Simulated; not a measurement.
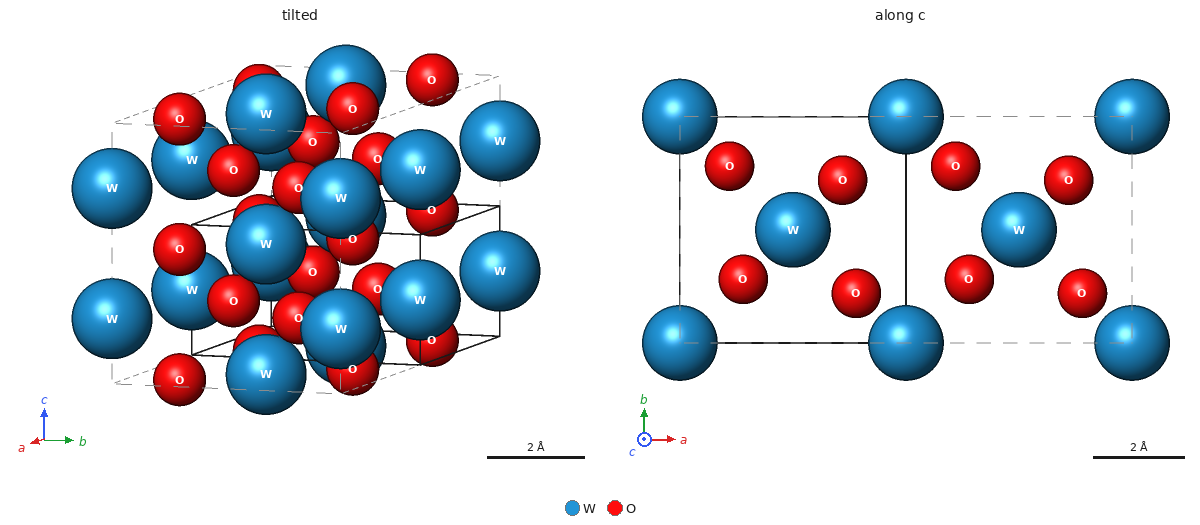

Drawn in the spheres-only manner and seen slightly off an axis and along the c axis. One unit cell is drawn solid; the view covers 2×1×2 cells.

Summary of the structure:

- The structure is one of WO2.
- Within 0.01 Å the space group is P4_2/mnm (No. 136), primitive tetragonal.
- The cell comprises 2 formula units: 2 W, 4 O.
- W is linked to six O and two W (about 2.0 to 2.1 Å to O, 2.7 Å to W). About every O there are three W at about 2.0 to 2.1 Å.

Its origin is a structure listed in the Materials Project. The geometry comes from a coarse first relaxation with the program, DFT PBE, scalar-relativistic, plane waves, PAW.

A run of the PBE cell relaxation behind this needed 43 s of wall time on one thread of Intel Xeon Platinum 8488C (Sapphire Rapids). Shared host; development build.
